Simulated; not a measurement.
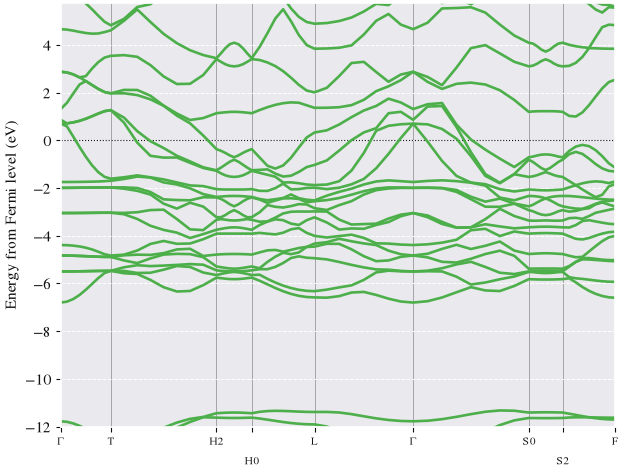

Describe the figure.

Band structure of TePt, space group R-3m (No. 166), 4 atoms in the cell. Method: DFT, PBE, PAW with the program's default frozen-core files, scalar-relativistic, no spin polarisation, 11×11×11 k mesh, 420 eV cutoff. Energies are counted from the Fermi level. The path runs straight from each named point to the next.

A metal: 4 bands cross the Fermi level along this path. Bands cross the Fermi level on Γ–T, T–H2, H0–L, L–Γ and Γ–S0, and not on H2–H0, S0–S2 and S2–F. At L the nearest levels lie 1.03 eV below and 0.33 eV above the Fermi level.

The atoms aren't at rest in this cell (largest force 0.4 eV/Å), so the relaxed material can differ. The cell is at 5 GPa in this functional. Spin-orbit coupling is left out, which matters for Pt.

Cost: the run behind this (4 atoms in its input) took 72 s of wall time on one thread (processor not recorded). The program was a development build.
